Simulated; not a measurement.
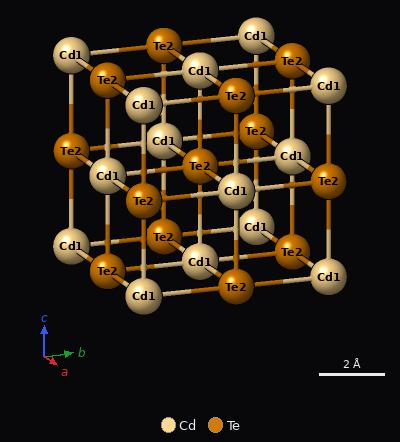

Figure 1. The structure as given in the input (ball-and-stick view of the cell 4 times as large as that of the calculation, set on its symmetry axes, seen slightly off an axis; atoms are numbered from 1 in the order of the input).

## Geometry relaxation of CdTe

System: CdTe (Fm-3m, 2 atoms in the cell).
Method: DFT PBE, scalar-relativistic, plane waves, PAW, no spin polarisation.

The structure derives from an entry of the Crystallography Open Database. It belongs to a series of runs on one base structure; here: the second end member. Figures and captions count atoms from 1; the log counts them from 0 in places.

## Output
```
Engine: dft, x86_64-unknown-linux-gnu
Pseudopotentials: kind: paw
Pseudopotential: Cd, paw, valence charge 20, recommended cutoff 420 eV (normal), Cd.paw
Pseudopotential: Te, paw, valence charge 16, recommended cutoff 420 eV (normal), Te.paw
Functional definition: PBE
  parameter kappa = 0.804
  parameter beta = 0.06672455060314922
  exchange = pbe_x(kappa = kappa, mu = beta*pi^2/3)
  correlation = pbe_c(beta = beta)
Crystal: 2 atoms, lattice volume = 57.431 Å³
Basis set: ecut = 420 eV, 1139 PW (Γ), exchange–correlation on 60×60×60 points (8 copies of the dense FFT grid, shifted against one another)
Bands: 22, of which v1, the nominal top of the filled ones, is band 18 counted from 1 (17 counted from 0)
Symmetry: 48 space group operations
Space group: Fm-3m (ITA 225), of the structure as read, at distance tolerance 3.9e-5 Å
k-points: 72 of 1728
Non-local potential: Cd, projectors of the file, l = 0: 3, l = 1: 2, l = 2: 2, l = 3: 1
Non-local potential: Te, projectors of the file, l = 0: 2, l = 1: 2, l = 2: 2, l = 3: 2
PAW form: soft (Blöchl's): semilocal exchange-correlation on the pseudo side does not see the compensation charge
PAW one-centre angular grid: Cd, 590 points (default); XC on 64 Gauss nodes
PAW one-centre angular grid: Te, 590 points (default); XC on 64 Gauss nodes
Initial density: superposition of atomic densities (neutral atoms: chi_scale 0, normalization atom), corrected by the library's trained network
Initial wavefunctions: pseudopotential atomic-orbital guess
Functional: x = pbe(κ = 0.804, μ = 0.2195149727645171), c = pbe(β = 0.06672455060314922)
SCF iter   1: F=—  HF=-15234.982520 eV  |F-HF|=—  |Δ(HF+E_count)|=         —  Δρ=1.50e-3  dr2=2.73e-3  ethr=1.77e-3  ⟨swp⟩=5.7  Hψ=7111  notcnv=0
preconditioner: auto → LDOS  [metal: Δε(μ)=0.038 eV  Ē_g=11.355 eV  σ=0.100 eV  W_gap=0.21  n_scr=14 (ndim 8)  ℏωp=20.8 eV  f_vac=0.029  D(μ)=1.04/eV (n_scr^D=8)  β→1.0]
SCF iter   2: F=—  HF=-15234.982138 eV  |F-HF|=—  |Δ(HF+E_count)|=   3.82e-4  Δρ=5.07e-4  dr2=8.90e-5  ethr=7.59e-6  ⟨swp⟩=2.0  Hψ=2814  notcnv=0
SCF iter   3: F=—  HF=-15234.982172 eV  |F-HF|=—  |Δ(HF+E_count)|=   3.41e-5  Δρ=4.17e-4  dr2=6.82e-5  ethr=2.47e-7  ⟨swp⟩=2.0  Hψ=2888  notcnv=0
SCF iter   4: F=—  HF=-15234.982143 eV  |F-HF|=—  |Δ(HF+E_count)|=   2.93e-5  Δρ=5.04e-5  dr2=8.06e-7  ethr=1.89e-7  ⟨swp⟩=2.1  Hψ=2859  notcnv=0
iter 5 did not close the SCF: its close was put off for the readings that it lacked (scf_convergence_deferred on its scf_iter line)
SCF iter   5: F=-15234.982143 eV  HF=-15234.982143 eV  |F-HF|=2.70e-8  |Δ(HF+E_count)|=   8.83e-7  Δρ=8.65e-6  dr2=2.76e-8  ethr=2.24e-9  ⟨swp⟩=2.0  Hψ=2815  notcnv=0
SCF iter   6: F=-15234.982143 eV  HF=-15234.982143 eV  |F-HF|=6.84e-10  |Δ(HF+E_count)|=   4.31e-8  Δρ=1.29e-6  dr2=6.67e-10  ethr=7.67e-11  ⟨swp⟩=6.8  Hψ=10255  notcnv=0
SCF 1 converged in 6 iterations: F = -15234.982143 eV  dr2 = 6.67e-10
  greatest PAW one-centre occupation: 1.000 electrons in one spin orbital (limit 2), on the Cd atom at site 0 (counted from 0), in its partial waves of l = 0
relax step   1: F+E_penalty+E_count = -15234.98214346 eV  Δ(F+E_penalty+E_count) = +0.000e0 eV  max|allowed force component| = 2.136e-29 eV/Å  Δτ_max = 0.0000 Å  P = -0.017 GPa  Ω = 57.431 Å³  (6 SCF iters, dr2 threshold 1.00e-7 eV, accepted)
Initial density: handed on by an earlier stage of this run
Initial wavefunctions: pseudopotential atomic-orbital guess (no wavefunctions were taken with the density)
iter 1 solved again at ethr=2.55e-8 eV; its pass at ethr=3.10e-3 eV (dr2=9.19e-6 eV) is discarded
SCF iter   1: F=—  HF=-15234.982138 eV  |F-HF|=—  |Δ(HF+E_count)|=         —  Δρ=1.25e-6  dr2=6.08e-10  ethr=2.55e-8  ⟨swp⟩=4.0  Hψ=11430  notcnv=0
eigensolver tolerance schedule: the retry pair's looser diagonalisation over-reported the residual by 15125.21 of it (diagonalisation noise at 0.14 of the residual, at the tolerance the schedule requests for it); recorded, not acted on — ethr = c·dr2/N_el stays at c = 1.0e-1
preconditioner: auto → LDOS  [metal: Δε(μ)=0.036 eV  Ē_g=11.347 eV  σ=0.100 eV  W_gap=0.20  n_scr=14 (ndim 8)  ℏωp=20.8 eV  f_vac=0.026  D(μ)=1.07/eV (n_scr^D=8)  β→1.0]
SCF iter   2: F=—  HF=-15234.982143 eV  |F-HF|=—  |Δ(HF+E_count)|=   5.11e-6  Δρ=6.36e-7  dr2=1.92e-10  ethr=1.69e-12  ⟨swp⟩=3.2  Hψ=3994  notcnv=0
SCF iter   3: F=-15234.982143 eV  HF=-15234.982143 eV  |F-HF|=1.27e-11  |Δ(HF+E_count)|=  2.18e-11  Δρ=1.77e-7  dr2=1.11e-11  ethr=1.00e-12  ⟨swp⟩=6.0  Hψ=9071  notcnv=0
SCF 2 converged in 3 iterations: F = -15234.982143 eV  dr2 = 1.11e-11
relax step   2: F+E_penalty+E_count = -15234.98214346 eV  Δ(F+E_penalty+E_count) = -3.529e-10 eV  max|allowed force component| = 1.473e-29 eV/Å  Δτ_max = 0.0000 Å  P = -0.017 GPa  Ω = 57.431 Å³  stress off target by 1.70e-2 GPa  SCF on the basis re-selected at this cell (its energy is not comparable with the rows above)  (3 SCF iters)
```

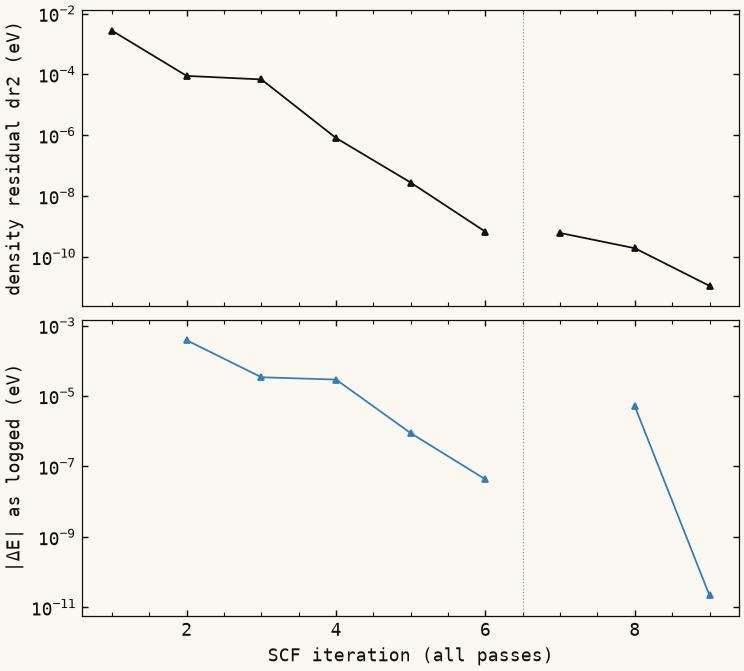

Figure 2. Convergence of the self-consistent field: density residual dr2 and size of the energy change against the SCF iteration. The dotted lines part the SCF passes of the relaxation: geometry steps, rejected trials and re-solves on a re-selected basis. The passes take 6 and 3 iterations.

```
basis re-selected at this cell: Δ(F+E_penalty+E_count) = -3.529e-10 eV, ΔP = -0.000 GPa vs the last step (what re-selecting the basis moved, of the pressure what is left beyond the Pulay correction that the steps carried, after the strain that the cell walked since its last selection, with what the two solves' SCF thresholds leave and, on support functions, any second-order correction that the steps lacked; it is no measure of the basis error at this ecutwfc). This SCF's stress stands 1.70e-2 GPa from its target on what of the cell is left free (relax.cell.stress_tol is 5.00e-2 GPa) and its largest allowed force component is 1.47e-29 eV/Å (relax.f_tol is 5.00e-3 eV/Å): within both
SCF converged after 3 iterations
Free energy (F): -15234.982143 eV
Harris-Foulkes:  -15234.982143 eV  (|F-HF|=1.27e-11)
Internal energy: -15234.976812 eV  (E = F + TS)
E sigma→0 (E₀):  -15234.979478 eV
Entropy (-TS):   -0.005331 eV (-2.666 meV/atom)
Fermi energy:    9.874652 eV
--- Per-component energies (eV) ---
  E_band       = -707.067479
  E_kinetic    = 684.819239
  E_local      = -4612.664595  (includes V_loc(G=0)·N_el)
  E_nonlocal   = -276.593727
  E_hartree    = 2371.854720
  E_xc         = -300.601220
  E_vxc        = -325.220928  (∫ρ·V_xc dr)
  E_paw        = -8746.133978  (= ΣΔE_a)
  E_vpaw       = -921.116686  (= ΣTr[D̂ρ^β])
  E_aug_tail   = -0.000201  (compensation charges beyond the density's cutoff)
  E_ewald      = -4355.657051
  E_smearing   = -0.005331  (= −TS)
  E_closure    = 0.000000  (closes the sum)
  Σ components = -15234.982143   (vs F -15234.982143, Δ=0.00e0)
--- Forces (eV/Å), atoms counted from 1 ---
  atom   1  Cd     0.00000000    -0.00000000    -0.00000000
  atom   2  Te     0.00000000    -0.00000000     0.00000000
  max |Σ_I F_I| component: 4.00e-29 eV/Å
--- Stress (GPa, compression-positive) ---
       -0.016981       0.000000       0.000000
        0.000000      -0.016981      -0.000000
        0.000000       0.000000      -0.016981
  P = ⅓ Tr σ = -0.0170 GPa (-0.170 kbar)
--- Band table (eV; the first three rows and the last of 72) ---
  k-point 0: bands = ["-92.3975", "-53.4603", "-53.4603", "-53.4603", "-26.2750", "-26.2750", "-26.2706", "-26.2706", "-26.2706", "-1.6229", "1.6415", "1.6415", "1.6802", "1.6802", "1.6802", "9.4525", "9.4525", "9.4525", "10.2026", "17.0692", "17.0692", "17.0692"]
  k-point 1: bands = ["-92.3975", "-53.4603", "-53.4603", "-53.4603", "-26.2749", "-26.2749", "-26.2705", "-26.2705", "-26.2705", "-1.5686", "1.6330", "1.6330", "1.6781", "1.6843", "1.6843", "8.5960", "9.4739", "9.4739", "11.0103", "16.3967", "16.8263", "16.8263"]
  k-point 2: bands = ["-92.3975", "-53.4603", "-53.4603", "-53.4603", "-26.2749", "-26.2749", "-26.2704", "-26.2703", "-26.2703", "-1.4122", "1.6072", "1.6072", "1.6715", "1.6980", "1.6980", "7.4855", "9.5361", "9.5361", "11.9334", "15.6278", "16.0107", "16.0107"]
  k-point 71: bands = ["-92.3975", "-53.4604", "-53.4604", "-53.4604", "-26.2751", "-26.2743", "-26.2699", "-26.2699", "-26.2688", "-0.6782", "1.5762", "1.6905", "1.6905", "1.7979", "2.2858", "6.5672", "6.7617", "6.7617", "12.2256", "14.6361", "16.5672", "16.5672"]
--- Relaxed structure (1 steps of the walk, 1 accepted, 1 SCFs on fresh bases) ---
  F+E_penalty+E_count = -15234.98214346 eV   max|allowed force component| = 1.473e-29 eV/Å   (the final SCF, on the basis selected at the relaxed cell)
  cell:  # Å, volume = 57.4306 Å³
    - [0.0, 3.0622306347, 3.0622306347]
    - [3.0622306347, 0.0, 3.0622306347]
    - [3.0622306347, 3.0622306347, 0.0]
  atoms:
    - { symbol: Cd, position: [0.0, 0.0, 0.0] }
    - { symbol: Te, position: [0.5, 0.5, 0.5] }
```

## Trajectory as extended XYZ (Å, eV, eV/Å), 2 frames, from step=1 to step=2
```
2
Lattice="0.0000 3.0622 3.0622 3.0622 0.0000 3.0622 3.0622 3.0622 0.0000" Properties=species:S:1:pos:R:3:forces:R:3 step=1 energy=-15234.98214 pressure_GPa=-0.02
Cd    0.0000    0.0000    0.0000    0.0000   0.0000   0.0000
Te    3.0622    3.0622    3.0622    0.0000   0.0000   0.0000
2
Lattice="0.0000 3.0622 3.0622 3.0622 0.0000 3.0622 3.0622 3.0622 0.0000" Properties=species:S:1:pos:R:3:forces:R:3 step=2 energy=-15234.98214 pressure_GPa=-0.02
Cd    0.0000    0.0000    0.0000    0.0000   0.0000   0.0000
Te    3.0622    3.0622    3.0622    0.0000   0.0000   0.0000
```

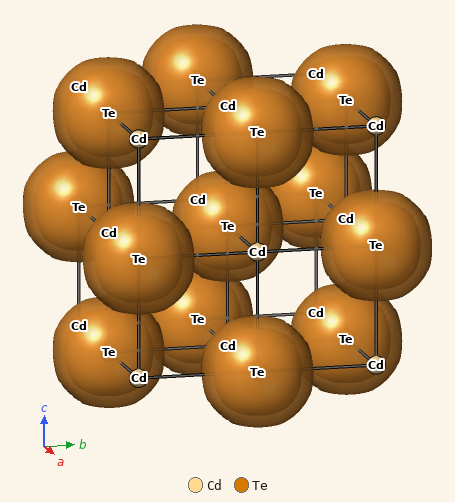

Figure 3. Isosurface of the electron localisation function at 0.6 (orange), seen slightly off an axis. Only the valence region is drawn (cores and ρ < 0.01 e/Å³ removed). Sticks mark near contacts. The outline is the cell set on symmetry axes. Along the contacts the grid gives the following. Cd–Te (3.06 Å): the ELF peaks at about 0.65 in the valence shell of Te, 1.3 Å from its nucleus, and drops to about 0.15 between the two atoms. In a PAW calculation such maps are meaningful between the atoms, not at the nuclei.

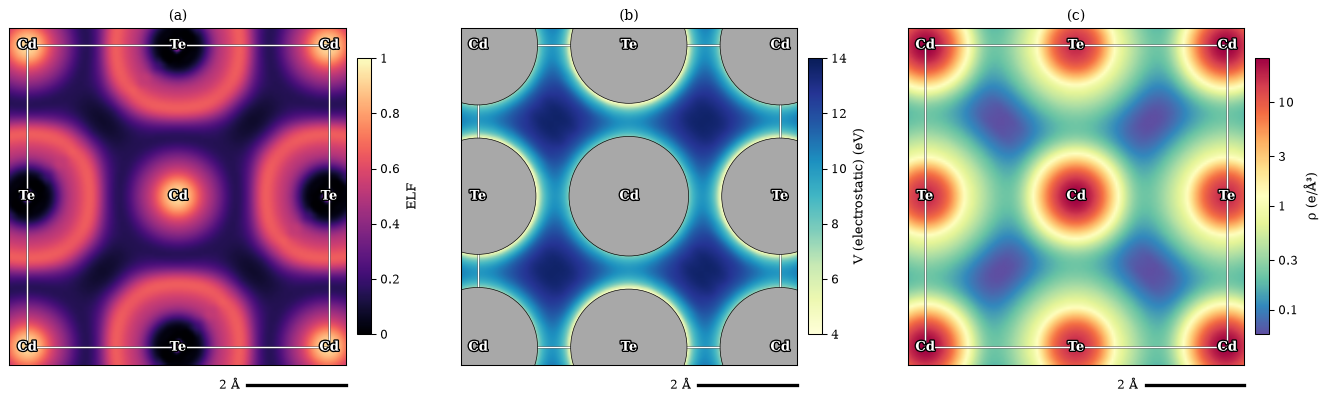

Figure 4. (a) electron localisation function; (b) electrostatic potential energy of an electron; (c) valence pseudo-density on the (100) plane of the conventional cell. Grey discs, where drawn, cover atomic cores. Atoms in the plane: Cd and Te. Cd–Te (3.06 Å): ρ at the midpoint is about 0.23 e/Å³; the ELF peaks at about 0.65 in the valence shell of Te, 1.3 Å from its nucleus, and drops to about 0.15 between the two atoms. Away from the nuclei the density in this plane falls to 0.06 e/Å³ at its lowest. The strong features right at Cd lie inside the PAW spheres (semicore, d or f shells) and say nothing about bonding. Outside the cores the potential energy rises away from the atoms and is highest about 2.1 Å from the nearest atoms; outside the discs it spans about 9 eV, and its zero is arbitrary.

This output came from the following input.

## Input file
```yaml
crystal:
  lattice:
    - [0.0, 3.0622306347, 3.0622306347]
    - [3.0622306347, 0.0, 3.0622306347]
    - [3.0622306347, 3.0622306347, 0.0]
  atoms:
    - { symbol: Cd, position: [0.0, 0.0, 0.0] }
    - { symbol: Te, position: [0.5, 0.5, 0.5] }
basis:
  ecutwfc: 420
kpoints:
  mp_grid: { grid: [12, 12, 12] }
hamiltonian:
  xc: pbe
scf:
  occupations: { method: gaussian, width: 0.1 }
output:
  forces: true
  stress: true
  eigenvalues: true
  write_density: true
  write_potential: true
  elf: true
  volumetric_format: npy
relax:
  adjacent_minimum: "off"
  f_tol: 0.005
  max_steps: 80
  cell: { stress_tol: 0.05 }
```

Launch command:
```bash
dft run input.yaml --threads 2 --pin off --max-ram 5120MiB --backend cpu --events-out ev --progress --plain --runs-dir out
```

## Key numbers

```csv
quantity,value
outcome,converged
space group (tolerance 0.01 Å),Fm-3m (225)
electrons treated,36
free energy,−15234.9821 eV
Fermi energy,9.875 eV
gap on the k-point mesh,none (metallic)
pressure,−0.02 GPa
final volume,57.43 Å³
largest force (length of the vector) at the end,under 0.001 eV/Å
final cell,"a = 4.331 Å, b = 4.331 Å, c = 4.331 Å, α = 60.00°, β = 60.00°, γ = 60.00°"
hardware,"2 threads of Intel Xeon @ 2.50GHz (Skylake/Cascade Lake), 32 GiB of memory available, shared host"
wall time,5.2 s (CPU time 9.7 s)
peak memory,0.47 GiB
```
